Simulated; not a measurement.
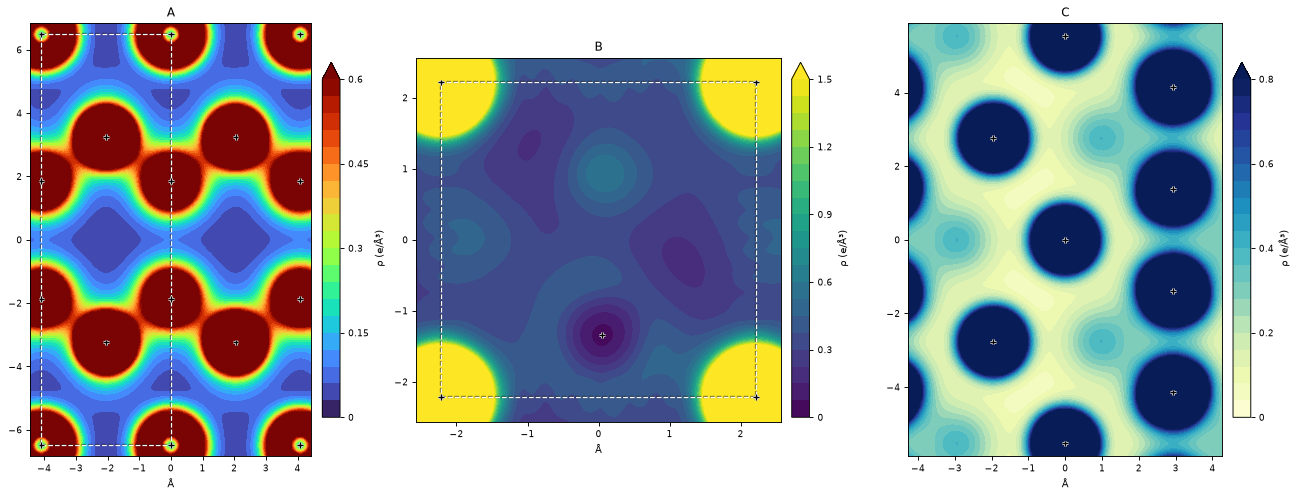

The valence charge density (pseudo) of 3 systems, each on a plane through atoms (crosses mark nuclei in the plane).

Method: DFT PBE, scalar-relativistic, plane waves, PAW.

System 1: BaAs$_{2}$Rh$_{2}$, the (010) plane of the conventional cell. Space group I4/mmm; a cell that goes back to a database of computed crystals (as listed there, or changed since), not necessarily the ambient phase; computed without spin polarisation.

```xyz
10
Lattice="4.0866 0.0000 0.0000 0.0000 4.0866 0.0000 0.0000 0.0000 12.9735" Properties=species:S:1:pos:R:3 pbc="T T T"
Ba    0.0000    0.0000    0.0000
Ba    2.0433    2.0433    6.4868
As    0.0000    0.0000    4.6236
As    2.0433    2.0433   11.1104
As    2.0433    2.0433    1.8631
As    0.0000    0.0000    8.3499
Rh    0.0000    2.0433    3.2434
Rh    2.0433    0.0000    9.7301
Rh    2.0433    0.0000    3.2434
Rh    0.0000    2.0433    9.7301
```

System 2: SrIr$_{2}$, the (011) plane of the conventional cell. Space group Fd-3m; changed on purpose from its base cell (volume × 1.03); computed pressure about −4 GPa in this cell; computed without spin polarisation.

```
Sr Ir
1.0
     7.82234    0.00000    0.00000
     0.00000    7.82234    0.00000
     0.00000    0.00000    7.82234
Sr Ir
8 16
Direct
  0.50000 0.00000 0.00000
  0.00000 0.50000 0.00000
  0.00000 0.00000 0.50000
  0.50000 0.50000 0.50000
  0.75000 0.25000 0.25000
  0.25000 0.75000 0.25000
  0.25000 0.25000 0.75000
  0.75000 0.75000 0.75000
  0.12500 0.12500 0.12500
  0.62500 0.62500 0.12500
  0.62500 0.12500 0.62500
  0.12500 0.62500 0.62500
  0.12500 0.37500 0.37500
  0.62500 0.87500 0.37500
  0.62500 0.37500 0.87500
  0.12500 0.87500 0.87500
  0.37500 0.37500 0.12500
  0.87500 0.87500 0.12500
  0.87500 0.37500 0.62500
  0.37500 0.87500 0.62500
  0.37500 0.12500 0.37500
  0.87500 0.62500 0.37500
  0.87500 0.12500 0.87500
  0.37500 0.62500 0.87500
```

System 3: CoSi, the (010) plane of the conventional cell. Space group P2₁3; computed without spin polarisation.

Match each panel to its system.

Panel A is system 1, BaAs$_{2}$Rh$_{2}$: the plane holds Ba, As and Rh. As–Rh (2.47 Å): ρ at the midpoint is about 0.53 e/Å³. Panel B is system 3, CoSi: the plane holds Co and Si. Co–Si (2.34 Å): ρ is about 0.47 e/Å³ halfway. Panel C is system 2, SrIr$_{2}$: the plane holds Sr and Ir. Ir–Ir (2.77 Å): ρ is about 0.4 e/Å³ halfway.

Wall-clock times: PBE single point (6 atoms), 15 s; PBE cell relaxation (2 runs, 5 to 8 atoms), 1.8 to 6.2 min each. They ran on 2 threads of AMD EPYC (Zen 3) or Intel Xeon at 2.5 GHz (Skylake/Cascade Lake). Launch command: `dft run input.yaml --threads 2 --pin off --max-ram 5120MiB --backend cpu --events-out ev --progress --plain --runs-dir out`. Each time covers all that its run computed. The hosts were shared, and the program was a development build.
